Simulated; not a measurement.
# Elastic-constant calculation of InRh

InRh (Pm-3m, 2 atoms in the cell), computed with DFT, PBEsol, PAW with the program's default frozen-core files, scalar-relativistic; elastic constants from stresses of strained cells, no spin polarisation.

The structure derives from an entry of the Crystallography Open Database. It belongs to a series of runs on one base structure; here: at zero pressure. Figures and captions count atoms from 1; the log counts them from 0 in places.

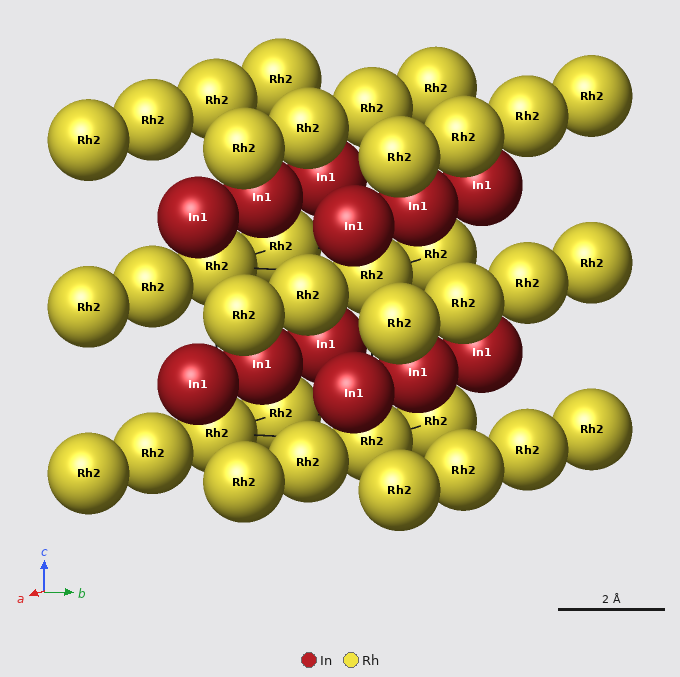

Fig. 1: The structure as given in the input (spheres-only view of the cell of the calculation, repeated 3 × 2 × 2, seen slightly off an axis; atoms are numbered from 1 in the order of the input).

**Results in brief**

| quantity | value |
| --- | --- |
| outcome | converged |
| space group (tolerance 0.01 Å) | Pm-3m (221) |
| electrons treated | 30 |
| free energy | −11865.0288 eV |
| Fermi energy | 18.174 eV |
| pressure | −0.02 GPa |
| largest force (length of the vector) | under 0.001 eV/Å |
| hardware | 1 thread of Arm Neoverse V2, 24 GiB of memory available, shared host |
| wall time | 70 s |
| peak memory | 0.61 GiB |

**The input**
```yaml
crystal:
  lattice:
    - [3.18948972406, 0.0, 0.0]
    - [0.0, 3.18948972406, 0.0]
    - [0.0, 0.0, 3.18948972406]
  atoms:
    - { symbol: In, position: [0.5, 0.5, 0.5] }
    - { symbol: Rh, position: [0.0, 0.0, 0.0] }
kpoints:
  mp_grid: { grid: [16, 16, 16] }
scf:
  occupations: { method: fermi_dirac, width: 0.08 }
hamiltonian:
  xc: pbesol
  pseudopotentials: { kind: paw }
elastic:
  mode: relaxed_ion
  stencil: two_point
  amplitude: 0.005
```

Command:
```bash
dft run input.yaml --threads 1 --pin off --max-ram 3072MiB --backend cpu --events-out ev --progress --plain --runs-dir out
```

**Log**
```
Engine: dft, aarch64-unknown-linux-gnu
Pseudopotentials: kind: paw
Pseudopotential: In, paw, valence charge 13, recommended cutoff 420 eV (normal), In.paw
Pseudopotential: Rh, paw, valence charge 17, recommended cutoff 420 eV (normal), Rh.paw
Functional definition: PBEsol
  exchange = pbesol_x
  correlation = pbesol_c
Crystal: 2 atoms, lattice volume = 32.446 Å³
Basis set: ecut = 420 eV, 619 PW (Γ), exchange–correlation on 48×48×48 points (8 copies of the dense FFT grid, shifted against one another)
Bands: 19, of which v1, the nominal top of the filled ones, is band 15 counted from 1 (14 counted from 0)
Symmetry: 48 space group operations
Space group: Pm-3m (ITA 221), of the structure as read, at distance tolerance 3.2e-5 Å
k-points: 165 of 4096
Non-local potential: In, projectors of the file, l = 0: 2, l = 1: 2, l = 2: 2, l = 3: 2
Non-local potential: Rh, projectors of the file, l = 0: 3, l = 1: 2, l = 2: 2, l = 3: 1
PAW form: soft (Blöchl's): semilocal exchange-correlation on the pseudo side does not see the compensation charge
PAW frozen core: In, regenerated for the run's functional, and the local potential with it (the file was generated under x = pbe(κ = 0.804, μ = 0.2195149727645171), c = pbe(β = 0.06672455060314922))
PAW frozen core: Rh, regenerated for the run's functional, and the local potential with it (the file was generated under x = pbe(κ = 0.804, μ = 0.2195149727645171), c = pbe(β = 0.06672455060314922))
PAW one-centre angular grid: In, 590 points (default); XC on 64 Gauss nodes
PAW one-centre angular grid: Rh, 590 points (default); XC on 64 Gauss nodes
Initial density: superposition of atomic densities (neutral atoms: chi_scale 0, normalization atom), corrected by the library's trained network
Initial wavefunctions: pseudopotential atomic-orbital guess
Functional: x = pbesol(κ = 0.804, μ = 0.12345679012345678), c = pbesol(β = 0.046)
SCF iter   1: F=—  HF=-11865.038863 eV  |F-HF|=—  |Δ(HF+E_count)|=         —  Δρ=1.12e-2  dr2=4.94e-2  ethr=1.77e-3  ⟨swp⟩=5.8  Hψ=13554  notcnv=0
preconditioner: auto → none  [metal: Δε(μ)=0.003 eV  Ē_g=13.675 eV  σ=0.080 eV  W_gap=0.01  n_scr=6 (ndim 8)  ℏωp=30.6 eV  f_vac=0.000  D(μ)=1.12/eV (n_scr^D=6)  sad-step TF]
SCF iter   2: F=—  HF=-11865.032647 eV  |F-HF|=—  |Δ(HF+E_count)|=   6.22e-3  Δρ=6.42e-3  dr2=1.87e-2  ethr=1.65e-4  ⟨swp⟩=1.0  Hψ=4455  notcnv=0
SCF iter   3: F=—  HF=-11865.028972 eV  |F-HF|=—  |Δ(HF+E_count)|=   3.67e-3  Δρ=1.22e-3  dr2=3.15e-4  ethr=6.24e-5  ⟨swp⟩=2.0  Hψ=3747  notcnv=0
SCF iter   4: F=—  HF=-11865.028846 eV  |F-HF|=—  |Δ(HF+E_count)|=   1.26e-4  Δρ=2.42e-4  dr2=1.76e-5  ethr=1.05e-6  ⟨swp⟩=2.0  Hψ=4282  notcnv=0
SCF iter   5: F=—  HF=-11865.028834 eV  |F-HF|=—  |Δ(HF+E_count)|=   1.13e-5  Δρ=5.71e-5  dr2=4.81e-7  ethr=5.88e-8  ⟨swp⟩=2.3  Hψ=5151  notcnv=0
SCF iter   6: F=—  HF=-11865.028836 eV  |F-HF|=—  |Δ(HF+E_count)|=   1.58e-6  Δρ=7.16e-6  dr2=7.17e-9  ethr=1.60e-9  ⟨swp⟩=2.7  Hψ=6176  notcnv=0
SCF iter   7: F=—  HF=-11865.028836 eV  |F-HF|=—  |Δ(HF+E_count)|=  1.09e-11  Δρ=4.48e-7  dr2=3.85e-11  ethr=2.39e-11  ⟨swp⟩=2.7  Hψ=6050  notcnv=0
SCF iter   8: F=—  HF=-11865.028836 eV  |F-HF|=—  |Δ(HF+E_count)|=  3.64e-12  Δρ=4.69e-8  dr2=1.81e-13  ethr=1.28e-13 (applied; sched 1.00e-12)  ⟨swp⟩=2.1  Hψ=4817  notcnv=0
SCF iter   9: F=-11865.028836 eV  HF=-11865.028836 eV  |F-HF|=0.00e0  |Δ(HF+E_count)|=  3.64e-12  Δρ=3.01e-9  dr2=7.36e-16  ethr=1.00e-12  ⟨swp⟩=4.0  Hψ=9827  notcnv=0
SCF 1 converged in 9 iterations: F = -11865.028836 eV  dr2 = 7.36e-16
  greatest PAW one-centre occupation: 1.000 electrons in one spin orbital (limit 2), on the Rh atom at site 1 (counted from 0), in its partial waves of l = 0
Crystal: 2 atoms, lattice volume = 32.284 Å³
Symmetry: 16 space group operations
k-points: 405 of 4096
Initial density: handed on by an earlier stage of this run
Initial wavefunctions: those handed on with the density
iter 1 solved again at ethr=8.67e-7 eV; its pass at ethr=3.10e-3 eV (dr2=2.60e-4 eV) is discarded
SCF iter   1: F=—  HF=-11865.028465 eV  |F-HF|=—  |Δ(HF+E_count)|=         —  Δρ=1.01e-3  dr2=1.44e-4  ethr=8.67e-7  ⟨swp⟩=2.1  Hψ=41818  notcnv=0
preconditioner: auto → none  [metal: Δε(μ)=0.004 eV  Ē_g=13.732 eV  σ=0.080 eV  W_gap=0.01  n_scr=6 (ndim 8)  ℏωp=30.7 eV  f_vac=0.000  D(μ)=1.12/eV (n_scr^D=6)]
SCF iter   2: F=—  HF=-11865.028438 eV  |F-HF|=—  |Δ(HF+E_count)|=   2.73e-5  Δρ=3.66e-4  dr2=1.19e-5  ethr=4.80e-7  ⟨swp⟩=2.1  Hψ=9793  notcnv=0
SCF iter   3: F=—  HF=-11865.028430 eV  |F-HF|=—  |Δ(HF+E_count)|=   7.98e-6  Δρ=8.22e-5  dr2=7.43e-7  ethr=3.96e-8  ⟨swp⟩=1.6  Hψ=9315  notcnv=0
SCF iter   4: F=—  HF=-11865.028428 eV  |F-HF|=—  |Δ(HF+E_count)|=   1.40e-6  Δρ=1.20e-5  dr2=1.63e-8  ethr=2.48e-9  ⟨swp⟩=2.6  Hψ=13294  notcnv=0
SCF iter   5: F=—  HF=-11865.028428 eV  |F-HF|=—  |Δ(HF+E_count)|=   2.70e-9  Δρ=2.35e-6  dr2=7.97e-10  ethr=5.43e-11  ⟨swp⟩=2.2  Hψ=11447  notcnv=0
SCF iter   6: F=—  HF=-11865.028428 eV  |F-HF|=—  |Δ(HF+E_count)|=  6.55e-11  Δρ=5.34e-7  dr2=2.21e-11  ethr=2.66e-12  ⟨swp⟩=2.6  Hψ=12821  notcnv=0
SCF iter   7: F=—  HF=-11865.028428 eV  |F-HF|=—  |Δ(HF+E_count)|=  1.09e-11  Δρ=1.01e-7  dr2=1.04e-12  ethr=7.35e-14 (applied; sched 1.00e-12)  ⟨swp⟩=2.4  Hψ=12507  notcnv=0
SCF iter   8: F=-11865.028428 eV  HF=-11865.028428 eV  |F-HF|=3.64e-12  |Δ(HF+E_count)|=  3.64e-12  Δρ=1.32e-8  dr2=2.85e-14  ethr=1.00e-12  ⟨swp⟩=4.1  Hψ=27407  notcnv=0
SCF 2 converged in 8 iterations: F = -11865.028428 eV  dr2 = 2.85e-14
Crystal: 2 atoms, lattice volume = 32.608 Å³
iter 1 solved again at ethr=2.54e-9 eV; its pass at ethr=3.10e-3 eV (dr2=7.62e-7 eV) is discarded
SCF iter   1: F=—  HF=-11865.028416 eV  |F-HF|=—  |Δ(HF+E_count)|=         —  Δρ=1.82e-4  dr2=7.58e-7  ethr=2.54e-9  ⟨swp⟩=2.2  Hψ=40208  notcnv=0
preconditioner: auto → none  [metal: Δε(μ)=0.001 eV  Ē_g=13.654 eV  σ=0.080 eV  W_gap=0.00  n_scr=6 (ndim 8)  ℏωp=30.5 eV  f_vac=0.000  D(μ)=1.13/eV (n_scr^D=6)]
SCF iter   2: F=—  HF=-11865.028412 eV  |F-HF|=—  |Δ(HF+E_count)|=   3.69e-6  Δρ=8.62e-5  dr2=6.22e-8  ethr=2.53e-9  ⟨swp⟩=2.1  Hψ=12120  notcnv=0
SCF iter   3: F=—  HF=-11865.028413 eV  |F-HF|=—  |Δ(HF+E_count)|=   5.72e-7  Δρ=2.70e-5  dr2=5.43e-9  ethr=2.07e-10  ⟨swp⟩=1.0  Hψ=7696  notcnv=0
SCF iter   4: F=—  HF=-11865.028413 eV  |F-HF|=—  |Δ(HF+E_count)|=   6.34e-8  Δρ=5.71e-7  dr2=1.80e-11  ethr=1.81e-11  ⟨swp⟩=1.0  Hψ=7695  notcnv=0
SCF iter   5: F=—  HF=-11865.028413 eV  |F-HF|=—  |Δ(HF+E_count)|=  2.18e-11  Δρ=7.44e-8  dr2=5.44e-13  ethr=6.00e-14 (applied; sched 1.00e-12)  ⟨swp⟩=2.0  Hψ=12118  notcnv=0
SCF iter   6: F=-11865.028413 eV  HF=-11865.028413 eV  |F-HF|=1.82e-12  |Δ(HF+E_count)|=  3.64e-12  Δρ=1.84e-8  dr2=2.79e-14  ethr=1.00e-12  ⟨swp⟩=4.0  Hψ=25815  notcnv=0
SCF 3 converged in 6 iterations: F = -11865.028413 eV  dr2 = 2.79e-14
Symmetry: 8 space group operations
k-points: 657 of 4096
iter 1 solved again at ethr=9.68e-8 eV; its pass at ethr=3.10e-3 eV (dr2=2.90e-5 eV) is discarded
SCF iter   1: F=—  HF=-11865.028622 eV  |F-HF|=—  |Δ(HF+E_count)|=         —  Δρ=4.04e-4  dr2=1.23e-5  ethr=9.68e-8  ⟨swp⟩=3.3  Hψ=73508  notcnv=0
preconditioner: auto → none  [metal: Δε(μ)=0.003 eV  Ē_g=13.697 eV  σ=0.080 eV  W_gap=0.01  n_scr=6 (ndim 8)  ℏωp=30.6 eV  f_vac=0.000  D(μ)=1.13/eV (n_scr^D=6)]
SCF iter   2: F=—  HF=-11865.028615 eV  |F-HF|=—  |Δ(HF+E_count)|=   6.13e-6  Δρ=1.82e-4  dr2=2.28e-6  ethr=4.10e-8  ⟨swp⟩=1.0  Hψ=12483  notcnv=0
SCF iter   3: F=—  HF=-11865.028613 eV  |F-HF|=—  |Δ(HF+E_count)|=   2.53e-6  Δρ=1.09e-5  dr2=5.69e-9  ethr=7.60e-9  ⟨swp⟩=1.9  Hψ=21231  notcnv=0
SCF iter   4: F=—  HF=-11865.028613 eV  |F-HF|=—  |Δ(HF+E_count)|=   2.56e-9  Δρ=1.23e-6  dr2=3.63e-10  ethr=1.90e-11  ⟨swp⟩=2.6  Hψ=22107  notcnv=0
SCF iter   5: F=—  HF=-11865.028613 eV  |F-HF|=—  |Δ(HF+E_count)|=  1.00e-10  Δρ=2.08e-7  dr2=5.65e-12  ethr=1.21e-12  ⟨swp⟩=2.1  Hψ=19455  notcnv=0
SCF iter   6: F=—  HF=-11865.028613 eV  |F-HF|=—  |Δ(HF+E_count)|=  5.46e-12  Δρ=4.61e-8  dr2=1.92e-13  ethr=1.88e-14 (applied; sched 1.00e-12)  ⟨swp⟩=2.0  Hψ=17207  notcnv=0
SCF iter   7: F=-11865.028613 eV  HF=-11865.028613 eV  |F-HF|=0.00e0  |Δ(HF+E_count)|=  1.82e-12  Δρ=1.14e-8  dr2=2.34e-14  ethr=1.00e-12  ⟨swp⟩=4.0  Hψ=39864  notcnv=0
SCF 4 converged in 7 iterations: F = -11865.028613 eV  dr2 = 2.34e-14
iter 1 solved again at ethr=1.92e-10 eV; its pass at ethr=3.10e-3 eV (dr2=5.76e-8 eV) is discarded
SCF iter   1: F=—  HF=-11865.028618 eV  |F-HF|=—  |Δ(HF+E_count)|=         —  Δρ=8.73e-5  dr2=5.70e-8  ethr=1.92e-10  ⟨swp⟩=2.8  Hψ=67925  notcnv=0
SCF iter   2: F=—  HF=-11865.028613 eV  |F-HF|=—  |Δ(HF+E_count)|=   5.23e-6  Δρ=4.36e-5  dr2=1.34e-8  ethr=1.90e-10  ⟨swp⟩=1.0  Hψ=12483  notcnv=0
SCF iter   3: F=—  HF=-11865.028613 eV  |F-HF|=—  |Δ(HF+E_count)|=   1.22e-7  Δρ=1.72e-6  dr2=2.11e-10  ethr=4.47e-11  ⟨swp⟩=1.0  Hψ=12483  notcnv=0
SCF iter   4: F=—  HF=-11865.028613 eV  |F-HF|=—  |Δ(HF+E_count)|=  7.46e-11  Δρ=8.59e-8  dr2=3.30e-13  ethr=7.03e-13 (applied; sched 1.00e-12)  ⟨swp⟩=2.1  Hψ=20615  notcnv=0
SCF iter   5: F=-11865.028613 eV  HF=-11865.028613 eV  |F-HF|=0.00e0  |Δ(HF+E_count)|=  3.64e-12  Δρ=1.91e-8  dr2=2.15e-14  ethr=1.00e-12  ⟨swp⟩=4.0  Hψ=44858  notcnv=0
SCF 5 converged in 5 iterations: F = -11865.028613 eV  dr2 = 2.15e-14
SCF converged after 9 iterations
Free energy (F): -11865.028836 eV
Harris-Foulkes:  -11865.028836 eV  (|F-HF|=0.00e0)
Internal energy: -11865.005683 eV  (E = F + TS)
E sigma→0 (E₀):  -11865.017259 eV
Entropy (-TS):   -0.023153 eV (-11.577 meV/atom)
Fermi energy:    18.174373 eV
--- Per-component energies (eV) ---
  E_band       = -73.538804
  E_kinetic    = 823.303470
  E_local      = -2608.307061  (includes V_loc(G=0)·N_el)
  E_nonlocal   = 728.421973
  E_hartree    = 971.387680
  E_xc         = -435.391125
  E_vxc        = -379.727959  (∫ρ·V_xc dr)
  E_paw        = -7611.402191  (= ΣΔE_a)
  E_vpaw       = -580.005454  (= ΣTr[D̂ρ^β])
  E_aug_tail   = 0.000865  (compensation charges beyond the density's cutoff)
  E_ewald      = -3733.531396
  E_core_change = 0.512102  (= ΣΔE_core)
  E_smearing   = -0.023153  (= −TS)
  E_closure    = -0.000000  (closes the sum)
  Σ components = -11865.028836   (vs F -11865.028836, Δ=0.00e0)
--- Forces (eV/Å), atoms counted from 1 ---
  atom   1  In     0.00000000     0.00000000     0.00000000
  atom   2  Rh    -0.00000000     0.00000000     0.00000000
  max |Σ_I F_I| component: 1.12e-29 eV/Å
--- Stress (GPa, compression-positive) ---
       -0.017498       0.000000       0.000000
        0.000000      -0.017498       0.000000
        0.000000       0.000000      -0.017498
  P = ⅓ Tr σ = -0.0175 GPa (-0.175 kbar)
--- Band table (eV; the first three rows and the last of 165) ---
  k-point 0: bands = ["-59.9442", "-27.8852", "-27.8852", "-27.8852", "3.2380", "3.2380", "3.7559", "3.7559", "3.7559", "7.6370", "14.7545", "14.7545", "16.9489", "16.9489", "16.9489", "22.7509", "22.7509", "22.7509", "29.2180"]
  k-point 1: bands = ["-59.9440", "-27.8879", "-27.8851", "-27.8851", "3.2412", "3.2550", "3.7511", "3.7511", "3.7576", "7.7044", "14.7538", "14.7649", "16.8731", "16.8731", "16.9443", "22.3371", "22.9091", "22.9091", "29.4098"]
  k-point 2: bands = ["-59.9436", "-27.8955", "-27.8845", "-27.8845", "3.2503", "3.3032", "3.7375", "3.7375", "3.7625", "7.9063", "14.7519", "14.7813", "16.6726", "16.6726", "16.9313", "21.3803", "23.3569", "23.3569", "29.4936"]
  k-point 164: bands = ["-59.9327", "-27.9414", "-27.9414", "-27.9414", "3.4278", "3.4278", "3.4278", "4.0324", "4.0324", "13.3412", "13.3412", "13.3412", "17.7157", "17.7157", "18.4672", "22.4693", "22.4693", "22.4693", "23.8956"]
--- Elastic constants: 2 strain directions × 2 members + reference (group order 48) ---
  dense FFT box of the reference and of every strained cell: 24×24×24
  strains applied: 11, 23; error gains: componentwise 1.00 (the most a stress slope's error grows in a printed constant), spectral 1.73 (1 for all six strains in a standard setting)
  C = ∂σ_k/∂η_j (tension-positive GPa; Voigt order 11 22 33 23 13 12):
       165.073    178.761    178.761     -0.000     -0.000     -0.000
       178.761    165.073    178.761     -0.000     -0.000     -0.000
       178.761    178.761    165.073     -0.000     -0.000     -0.000
        -0.000      0.000     -0.000     90.092      0.000     -0.000
         0.000      0.000     -0.000      0.000     90.092      0.000
        -0.000      0.000     -0.000      0.000      0.000     90.092
  reference stress σ⁰ (GPa):      0.017      0.017      0.017     -0.000     -0.000     -0.000
  C* (energy form; C + prestress term) asymmetry max|C*_kj − C*_jk| = 5.684e-14 GPa — a small one proves nothing (zero by symmetry where the batch's group is 432, −43m or m−3m); a large one is finite-difference/SCF noise where every solve meets its electron count
  moduli (Voigt/Reuss/Hill, GPa): K = 174.20/174.20/174.20   G = 51.32/-19.31/16.00   E = 46.59   ν = 0.455
  mechanically stable: NO (min eigenvalue of sym C = -13.69 GPa)
  strain η (Voigt 11):  stress-route row diagonal C_11 = 165.07 GPa, energy-path curvature d²(F+E_count+ΔE)/dδ²/Ω₀ = 164.68 GPa
         δ    σ_11 (GPa)             F (eV)   n_scf  n_hpsi   n_pw
    -5.000e-3      -0.8418      -11865.0284281       8  145968    655   relax 0 steps, max|allowed force component| 5.52e-30 eV/Å
     5.000e-3       0.8089      -11865.0284127       6  113236    655   relax 0 steps, max|allowed force component| 1.77e-30 eV/Å
  strain η (Voigt 23):  stress-route row diagonal C_44 = 90.09 GPa, energy-path curvature d²(F+E_count+ΔE)/dδ²/Ω₀ = 90.11 GPa
         δ    σ_23 (GPa)             F (eV)   n_scf  n_hpsi   n_pw
    -5.000e-3      -0.4505      -11865.0286129       7  218093    655   relax 0 steps, max|allowed force component| 6.00e-29 eV/Å
     5.000e-3       0.4505      -11865.0286129       5  170668    655   relax 0 steps, max|allowed force component| 3.31e-29 eV/Å
```

**File elastic.tsv**
```
# convention: tension-positive GPa; Voigt order 11 22 33 23 13 12; engineering shear strains; stresses and constants hold the Pulay correction, whose part of sigma0, of c and of each member's stress the lines and columns named pulay_correction_..._gpa give (of
# sigma0_gpa = 1.7498054399e-2 1.7498054399e-2 1.7498054399e-2 -0.0000000000e0 -9.2644447322e-17 -4.6322223661e-16
# pulay_correction_sigma0_gpa = -8.9243693659e-2 -8.9243693659e-2 -8.9243693659e-2 -0.0000000000e0 -0.0000000000e0 -1.1309136636e-20
# c_energy_asymmetry_gpa = 5.6843418861e-14
# group_order = 48
# error_gain_componentwise = 1.0000000000e0	error_gain_spectral = 1.7320508076e0
# k_voigt_gpa = 1.7419835799e2	k_reuss_gpa = 1.7419835799e2	k_hill_gpa = 1.7419835799e2
# g_voigt_gpa = 5.1317754034e1	g_reuss_gpa = -1.9309762965e1	g_hill_gpa = 1.6003995535e1
# youngs_gpa = 4.6585352837e1	poisson = 4.5542882515e-1
# min_eigenvalue_gpa = -1.3687585192e1	stable = false
# k	c_k1_gpa	c_k2_gpa	c_k3_gpa	c_k4_gpa	c_k5_gpa	c_k6_gpa	c_energy_k1_gpa	c_energy_k2_gpa	c_energy_k3_gpa	c_energy_k4_gpa	c_energy_k5_gpa	c_energy_k6_gpa	pulay_correction_c_k1_gpa	pulay_correction_c_k2_gpa	pulay_correction_c_k3_gpa	pulay_correction_c_k4_gpa	pu
```
